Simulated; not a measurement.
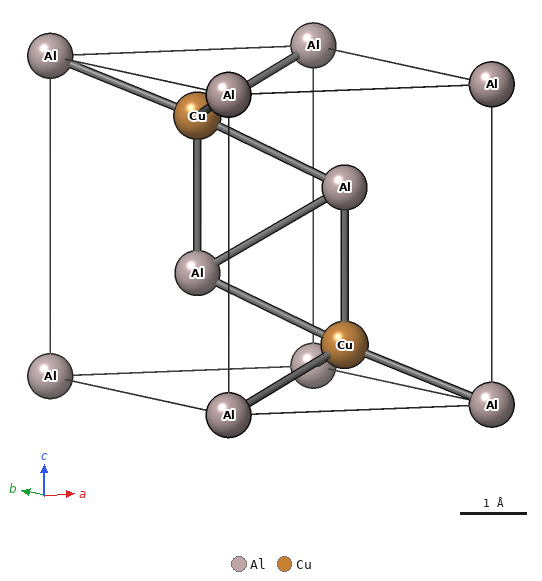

Phonons of a crystal of Al3Cu2, at the zone centre. A ball-and-stick model of the cell of the calculation, seen from a free direction.

Computed with DFT PBEsol, scalar-relativistic, plane waves, PAW. Settings: plane-wave cutoff 420 eV; k-point mesh 12 × 12 × 8; occupations fermi dirac; smearing width 0.15 eV; no spin polarisation.

The frequencies depend somewhat on the k-mesh and the smearing.

> Give the spectrum at this point.

The calculation's cell holds 5 atoms, so there are 12 optical modes, in 8 levels. The optical modes span 2E_g + 2A₁g + 2A₂u + 2E_u. No level is unstable.

| level | symmetry | frequency (cm⁻¹) | activity |
| --- | --- | --- | --- |
| 1 | E_g | 125 | Raman-active |
| 2 | A₁g | 154 | Raman-active |
| 3 | A₂u | 183 | infrared-active |
| 4 | E_u | 199 | infrared-active |
| 5 | E_g | 271 | Raman-active |
| 6 | E_u | 322 | infrared-active |
| 7 | A₂u | 322 | infrared-active |
| 8 | A₁g | 355 | Raman-active |

In this calculation the crystal has no gap, so free carriers would screen its infrared response.

The displacement patterns (one member of each degenerate set), 6 of the levels:

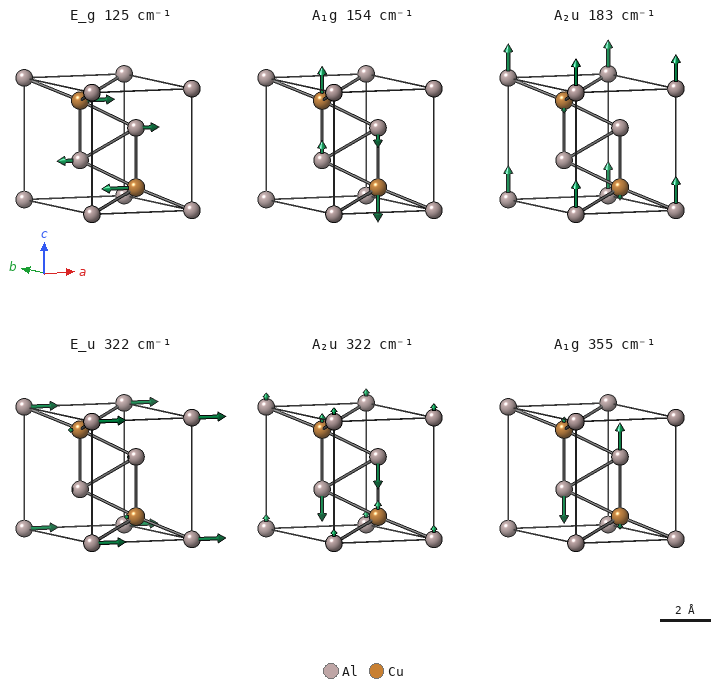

The PBEsol phonon run behind this took 22 min of wall time on 4 threads of AMD EPYC 7R43 (Zen 3), with a peak memory of 3.3 GiB. Launch command: `dft run input.yaml --threads 4 --pin off --max-ram 12288MiB --backend cpu --events-out ev --progress --plain --runs-dir out`. The host was shared with other jobs. The program was a development build.
